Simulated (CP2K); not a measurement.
## Energy of Sr along an even scaling of the cell

System: Sr (Fm-3m, 1 atom in the cell).
Method: Kohn-Sham DFT of a periodic cell, PBEsol, GTH-PBE with UZH-DZVP basis, no spin polarisation (CP2K 2026.2).

The 6 runs differ only in the geometry, by an even scaling of the cell at fixed fractional positions. The structure derives from an entry of the Crystallography Open Database.

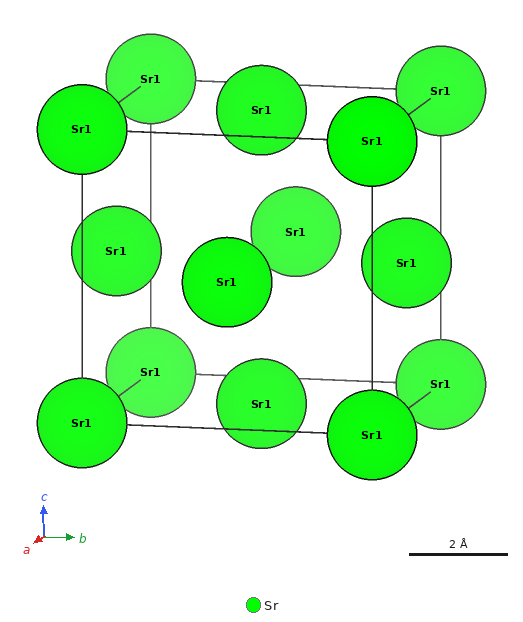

Figure 1. The structure of run 4 (spheres-only view of the cell 4 times as large as that of the calculation, set on its symmetry axes, seen slightly off an axis; atoms are numbered from 1 in the order of the input). An atom can appear more than once, as a periodic image.

## Input of run 4
```
&GLOBAL
  PROJECT sr_eos
  RUN_TYPE ENERGY_FORCE
  PRINT_LEVEL LOW
&END GLOBAL
&FORCE_EVAL
  METHOD QS
  STRESS_TENSOR ANALYTICAL
  &DFT
    BASIS_SET_FILE_NAME BASIS_MOLOPT_UZH
    POTENTIAL_FILE_NAME POTENTIAL_UZH
    WFN_RESTART_FILE_NAME previous-RESTART.kp
    &MGRID
      CUTOFF 600
      REL_CUTOFF 60
      NGRIDS 4
    &END MGRID
    &QS
      METHOD GPW
      EPS_DEFAULT 1.0E-9
    &END QS
    &KPOINTS
      SCHEME MONKHORST-PACK 8 8 8
      GAMMA_CENTERED T
      SYMMETRY T
      SYMMETRY_BACKEND SPGLIB
    &END KPOINTS
    &SCF
      SCF_GUESS RESTART
      EPS_SCF 1.0E-6
      MAX_SCF 100
      ADDED_MOS 8
      CHOLESKY OFF
      EPS_EIGVAL 1.0E-7
      &DIAGONALIZATION ON
        ALGORITHM STANDARD
      &END DIAGONALIZATION
      &MIXING ON
        METHOD BROYDEN_MIXING
        ALPHA 0.4
        BETA 1.5
        NBUFFER 8
      &END MIXING
      &SMEAR ON
        METHOD FERMI_DIRAC
        ELECTRONIC_TEMPERATURE [K] 580.226
      &END SMEAR
    &END SCF
    &XC
      &XC_FUNCTIONAL
        &GGA_X_PBE_SOL
        &END GGA_X_PBE_SOL
        &GGA_C_PBE_SOL
        &END GGA_C_PBE_SOL
      &END XC_FUNCTIONAL
    &END XC
    &PRINT
      &KPOINTS ON
      &END KPOINTS
      &MULLIKEN ON
      &END MULLIKEN
      &MO ON
        ENERGIES T
        OCCUPATION_NUMBERS T
        &EACH
          QS_SCF 0
        &END EACH
        ADD_LAST NUMERIC
      &END MO
    &END PRINT
  &END DFT
  &SUBSYS
    &CELL
      A 4.3310270555 0.0000000000 0.0000000000
      B 2.1655135277 3.7507794545 0.0000000000
      C 2.1655135277 1.2502598182 3.5362687827
      PERIODIC XYZ
    &END CELL
    &COORD
      SCALED
      Sr  0.0000000000 0.0000000000 0.0000000000
    &END COORD
    &KIND Sr
      BASIS_SET DZVP-MOLOPT-PBE-GTH-q10
      POTENTIAL GTH-PBE-q10
    &END KIND
    &PRINT
      &ATOMIC_COORDINATES ON
      &END ATOMIC_COORDINATES
      &CELL ON
      &END CELL
    &END PRINT
  &END SUBSYS
  &PRINT
    &FORCES ON
    &END FORCES
    &STRESS_TENSOR ON
    &END STRESS_TENSOR
  &END PRINT
&END FORCE_EVAL
```

Command:
```bash
OMP_NUM_THREADS=2 cp2k.psmp -i sr_eos.inp -o sr_eos.out
```

Run 2 differs from it as follows:
```diff
-      A 4.3310270555 0.0000000000 0.0000000000
-      B 2.1655135277 3.7507794545 0.0000000000
-      C 2.1655135277 1.2502598182 3.5362687827
+      A 4.2443831704 0.0000000000 0.0000000000
+      B 2.1221915852 3.6757436490 0.0000000000
+      C 2.1221915852 1.2252478830 3.4655243467
```

## Results, with one run withheld

| run | volume per atom (Å³) | free energy per atom, from the lowest run given (meV) | pressure (GPa) |
| --- | --- | --- | --- |
| 1 | 52.940 | 0.00 | 0.19 |
| 2 | 54.067 | ? | ? |
| 3 | 55.193 | 0.77 | −0.29 |
| 4 | 57.446 | 7.80 | −0.70 |
| 5 | 58.572 | 13.36 | −0.88 |
| 6 | 59.698 | 20.16 | −1.05 |

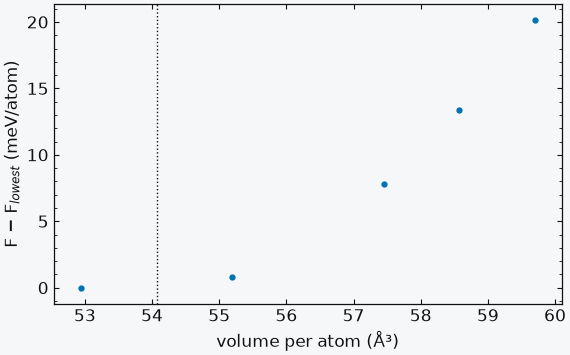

Figure 2. Free energy per atom of the runs given; the dotted line marks run 2.

What should run 2 give?

A cubic polynomial in V^(−2/3) (the Birch–Murnaghan form), fitted to the 5 runs given, misses them by under 0.01 meV per atom. With x = V^(−2/3) − 0.06777 Å⁻², it reads F = 4.7726 − 4444.1 x + 9.5405e+05 x² − 7.9867e+06 x³ (meV per atom). At run 2 it gives −0.46 meV per atom, and the run itself gives −0.47. The slope of the fit gives a pressure −dF/dV of −0.06 GPa there, and the run prints −0.06 GPa. The fit has its minimum at 53.797 Å³ per atom, where V d²F/dV² gives 11.7 GPa: the bulk modulus at this level, since symmetry fixes the shape and the positions.

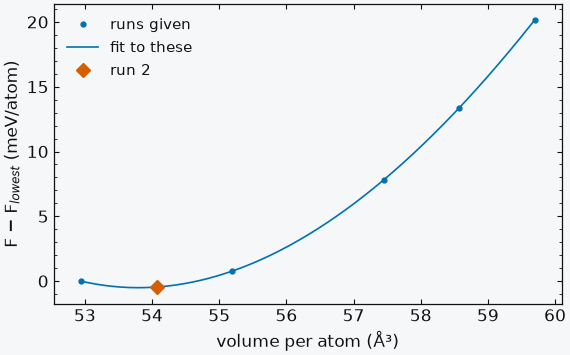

Figure 3. The fit and the withheld run.

## Some lines of the output (run 2)
```
[...]
 CELL| Volume [angstrom^3]:                                            54.066562
 CELL_REF| Volume [angstrom^3]:                                        54.066562
                        Smear method:                                FERMI_DIRAC
  Step     Update method      Time    Convergence         Total energy    Change
  Fermi energy:                                                 0.15499497918931
  Total energy:                                               -30.59307999450625
  Total energy (extrapolated to T->0):                        -30.59292365397361
 MO| E(Fermi):            0.154995 a.u.          4.217628 eV
 MO| Band gap:            0.103030 a.u.          2.803580 eV
 MO| Band gap:            0.126012 a.u.          3.428964 eV
 MO| Band gap:            0.128185 a.u.          3.488097 eV
```

Time and hardware: 6 timed runs behind this (PBEsol single point) took 7.5 to 8.6 s of wall time each (median 8.1 s), on 2 threads of Arm Neoverse V1. The hosts were shared with other jobs, which can slow a run.
